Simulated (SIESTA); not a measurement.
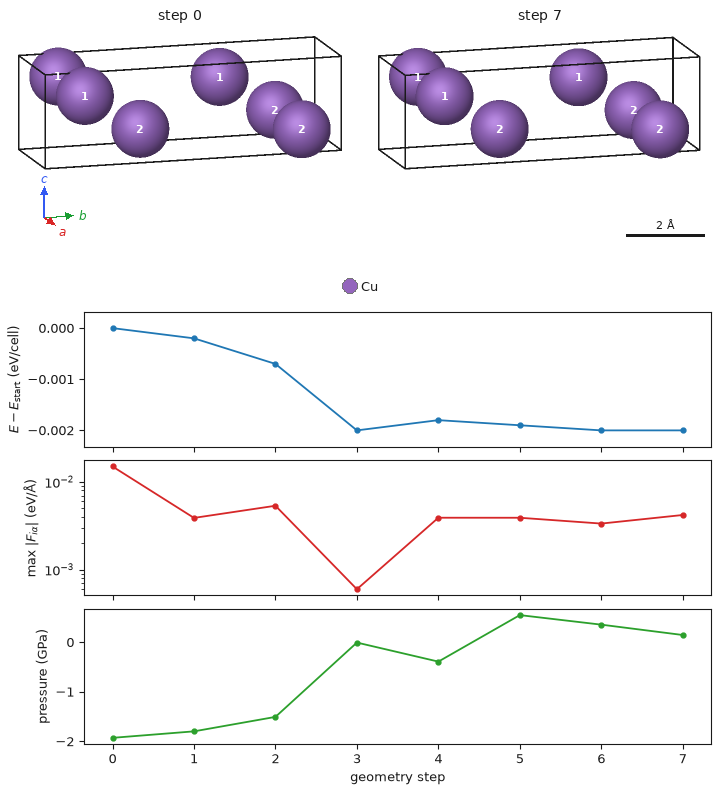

First and last geometry of a relaxation of a crystal of Cu (set up in Cmcm), with the history of the run. A spheres-only model of the conventional cell (2 times the calculation's cell), seen slightly off an axis. Lengths and directions refer to the drawn axes.

The run lets cell and atoms move.

Computed with Kohn-Sham DFT of a periodic cell, PBEsol, PseudoDojo 0.4 standard, converted to PSML (SIESTA).

Input
```
SystemName                      Cu
SystemLabel                     Cu
NumberOfSpecies                 1
NumberOfAtoms                   2
%block ChemicalSpeciesLabel
  1  29 Cu
%endblock ChemicalSpeciesLabel

LatticeConstant                 1.0 Ang
%block LatticeVectors
     1.2184636900    -3.9763780104     0.0000000000
     1.2184636900     3.9763780104     0.0000000000
     0.0000000000     0.0000000000     2.4754955235
%endblock LatticeVectors
AtomicCoordinatesFormat         Fractional
%block AtomicCoordinatesAndAtomicSpecies
     0.8661333500     0.1338666500     0.7500000000  1  Cu
     0.1338666500     0.8661333500     0.2500000000  1  Cu
%endblock AtomicCoordinatesAndAtomicSpecies

%block kgrid.MonkhorstPack
    8   0   0  0.0
    0   8   0  0.0
    0   0   8  0.0
%endblock kgrid.MonkhorstPack
XC.Functional                   GGA
XC.Authors                      PBEsol
PAO.BasisSize                   DZP
PAO.EnergyShift                 0.003 Ry
Mesh.Cutoff                     1200 Ry
OccupationFunction              FD
ElectronicTemperature           0.05 eV
MaxSCFIterations                120
SCF.MustConverge                false
SCF.Mixer.Method                Pulay
SCF.Mixer.Weight                0.25
SCF.Mixer.History               8
SCF.DM.Tolerance                5.0e-05
SCF.H.Tolerance                 1.0e-03 eV
WriteForces                     true
Charge.Mulliken                 end
MD.TypeOfRun                    Broyden
MD.Steps                        40
MD.MaxForceTol                  0.01 eV/Ang
MD.MaxDispl                     0.1 Ang
WriteCoorStep                   true
AtomCoorFormatOut               Fractional
MD.VariableCell                 true
MD.MaxStressTol                 0.05 GPa
%block PAO.Basis
  Cu 5
  n=3 0 2
    2.374 0.000
  n=4 0 2
    7.224 0.000
  n=3 1 2
    2.662 0.000
  n=4 1 1
    7.224
  n=3 2 2
    4.908 0.000
%endblock PAO.Basis
```

Launched with:
```bash
siesta Cu.fdf > Cu.out 2>&1
```

Question: Did the run converge, and what did it change?

Answer: The run was cut off at its time limit before it had confirmed the relaxation, so the last structure need not be the relaxed one. The atoms keep their places relative to the cell (all moves are under 0.005 Å). The volume changes by −1.3 %, with a 2.437 → 2.432 Å (−0.2 %), b 7.953 → 7.906 Å (−0.6 %), c 2.475 → 2.464 Å (−0.5 %). Near-neighbour distances that change, for instance: Cu1–Cu2 2.463 → 2.450 Å, Cu1–Cu2 (another image) 2.535 → 2.523 Å, Cu1–Cu1 2.475 → 2.464 Å, Cu1–Cu1 (another image) 2.437 → 2.432 Å. The space group stays Cmcm (No. 63). Over 7 geometry steps the energy falls by 2.0 meV per cell of the calculation. The largest force component goes from 0.015 to 0.0042 eV/Å. Pressure: −1.93 GPa at the start and 0.15 GPa at the end. Cost: 27 min on 1 thread of Intel(R) Xeon(R) Platinum 8259CL CPU @ 2.50GHz (Skylake/Cascade Lake) (shared host), peak memory 1.2 GiB.

| step | E − E(0), meV/atom | largest force component, eV/Å | pressure, GPa | volume, Å³/atom |
| --- | --- | --- | --- | --- |
| 0 | 0.00 | 0.0150 | -1.93 | 11.994 |
| 1 | -0.10 | 0.0039 | -1.80 | 11.985 |
| 2 | -0.35 | 0.0054 | -1.51 | 11.965 |
| 3 | -1.00 | 0.0006 | -0.01 | 11.853 |
| 4 | -0.90 | 0.0039 | -0.39 | 11.882 |
| 5 | -0.95 | 0.0039 | 0.55 | 11.811 |
| 6 | -1.00 | 0.0034 | 0.35 | 11.826 |
| 7 | -1.00 | 0.0042 | 0.15 | 11.842 |
